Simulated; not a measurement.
System: CdCO₃, space group R-3c (No. 167), 10 atoms in the cell.

```cif
data_structure
_symmetry_space_group_name_H-M 'R-3c:H'
_symmetry_Int_Tables_number 167
_cell_length_a 4.9447
_cell_length_b 4.9447
_cell_length_c 16.3001
_cell_angle_alpha 90.000
_cell_angle_beta 90.000
_cell_angle_gamma 120.000
_cell_volume 345.15
loop_
_atom_site_label
_atom_site_type_symbol
_atom_site_symmetry_multiplicity
_atom_site_Wyckoff_symbol
_atom_site_fract_x
_atom_site_fract_y
_atom_site_fract_z
_atom_site_occupancy
Cd1 Cd 6 b 0.00000 0.00000 0.50000 1
C1 C 6 a 0.33333 0.66667 0.41667 1
O1 O 18 e 0.59338 0.66667 0.41667 1
```

Method: DFT, HSE06, plane waves, PAW, no spin polarisation, 4×4×4 k mesh, 420 eV cutoff.

What does the calculation give for the electronic structure?

There is a gap; over the k points computed it is 4.74 eV (indirect; the smallest direct gap is 5.62 eV). The upper group of valence states starts about 3.5 eV under the valence-band top, with a gap beneath it; it holds about 20 electrons a cell. Within the window shown, the tallest peak of the filled states lies 1.5 eV under the valence-band top, at about 9.3 states per eV and cell.

The atoms aren't at rest in this cell (largest force 0.5 eV/Å), so the relaxed material can differ.

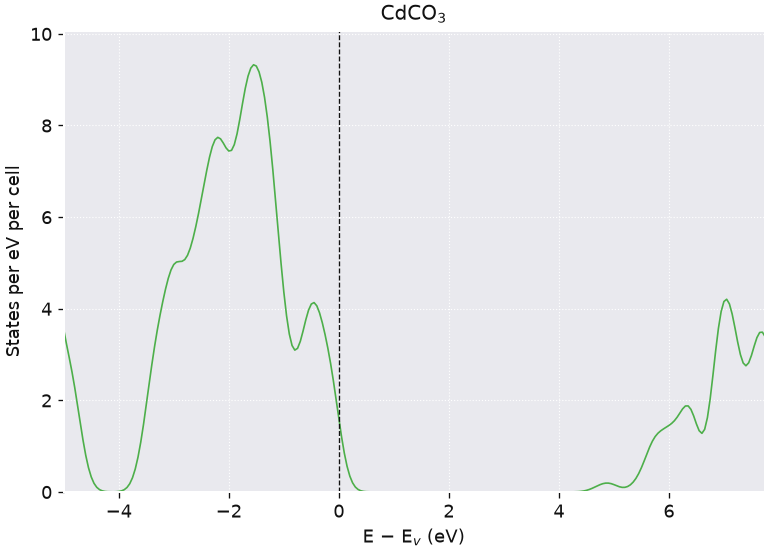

Density of states. Energies are counted from the top of the valence band. The curve is built from the levels of the k mesh with Gaussians 0.4 eV wide, which also blur the band edges.

PAW datasets: the set soft_1.

The HSE06 single point behind this (10 atoms in its input) took 71 s of wall time on 4 threads of Intel Xeon 6975P-C (Granite Rapids). Launch command: `dft run input.yaml --threads 4 --pin off --max-ram 7372MiB --backend cpu --events-out ev --progress --plain --runs-dir out`. The host was shared, so the time is rough. The program was a development build.
